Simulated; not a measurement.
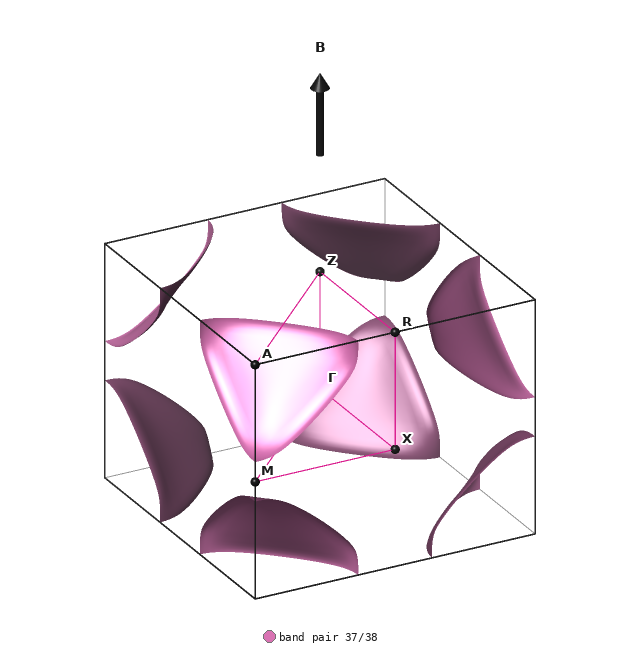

A band of HgPd (P4/mmm) with a closed pocket at the Fermi level (other bands may have more); the arrow B points along [001]. One band is drawn. The brighter face of a sheet looks towards empty states. Conventional cell: a = 3.03 Å, b = 3.03 Å, c = 3.70 Å, α = 90.00°, β = 90.00°, γ = 90.00°.

Level of theory: DFT PBE, spin-orbit coupling, plane waves, PAW; levels and slopes on a dense k mesh at the converged density. Non-magnetic. With an inversion centre and no moment every band is doubly degenerate; a pair is shown and named once. The levels come from a k mesh of 20×20×18 points. Cell and positions as given, without relaxation (residual pressure 7 GPa).

**Estimate the largest cross-section normal to [001], and the quantum-oscillation frequency for a field along [001], of the pocket of band pair 37/38 at A.**

The hole pocket of band pair 37/38 at A: about 1.5 Å⁻², so F = ħA/2πe ≈ 16 kT; it holds 0.29 holes per cell.

The mesh is coarse (steps of 0.10 Å⁻¹). Necks and pockets thinner than about two mesh steps aren't resolved, so separate pockets may in truth be joined.

Run time: the run behind this (2 atoms in its input) took 9.2 min of wall time on one thread of Arm Neoverse N1, with a peak memory of 1.1 GiB. Command: `dft run input.yaml --threads 1 --pin off --max-ram 3072MiB --backend cpu --events-out ev --progress --plain --runs-dir out`. The host was shared with other jobs. The program was a development build.
